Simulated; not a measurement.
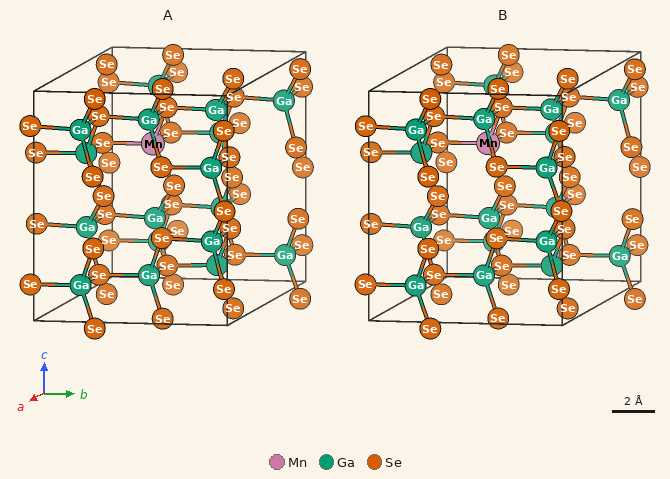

Two geometries of a defect cell of composition MnGa₁₅Se₂₄ (cell charge +1), drawn at one scale. One is the start of a relaxation, the other its converged end. The picture is a ball-and-stick view of the cell of the calculation (origin shifted), seen slightly off an axis.

Computed with DFT PBEsol, scalar-relativistic, plane waves, PAW. (plane-wave cutoff 420 eV; k-point mesh 2 × 2 × 2; occupations gaussian; smearing width 0.01 eV; mesh shifted by (0.5, 0.5, 0.5); collinear spin; atoms relaxed in a fixed cell; force threshold 0.025 eV/Å; at most 45 steps)

Question: Which of the two is the end point?

Answer: Structure A is the relaxed one. Case: Mn on a Ga site (d), charge +1, atoms relaxed at the host's cell. The energy falls by 43.8 meV per cell of the calculation in 10 accepted moves (12 points after the start). Largest force component: 0.23 eV/Å at the start, 0.01 eV/Å at the end. The line search rejected the trial steps at points 9, 11 of the run, counted from 0. The forces were under the threshold at step 5 (counted from 0), but the run went on from there. A Se atom moves most: 0.25 Å along [−1 1 0]. By element the largest moves are Se 0.25 Å, Ga 0.06 Å, Mn 0.03 Å. The cell doesn't change. Among the contacts that change: Se–Se 3.641 → 3.255 Å, Ga–Se 2.390 → 2.419 Å, Ga–Se 2.350 → 2.378 Å, Ga–Se 2.372 → 2.397 Å. Among the angles between lasting bonds that change: Se–Mn–Se 110.1° → 104.9°, Se–Mn–Se 113.5° → 118.6°, Se–Ga–Se 109.4° → 105.5°. The run took 19 min on 4 threads of Intel(R) Xeon(R) 6975P-C (Granite Rapids), on a shared host, peak memory 6.7 GiB.

Limits of the set-up: the cell is charged, on a uniform background, and energies carry no finite-size correction.
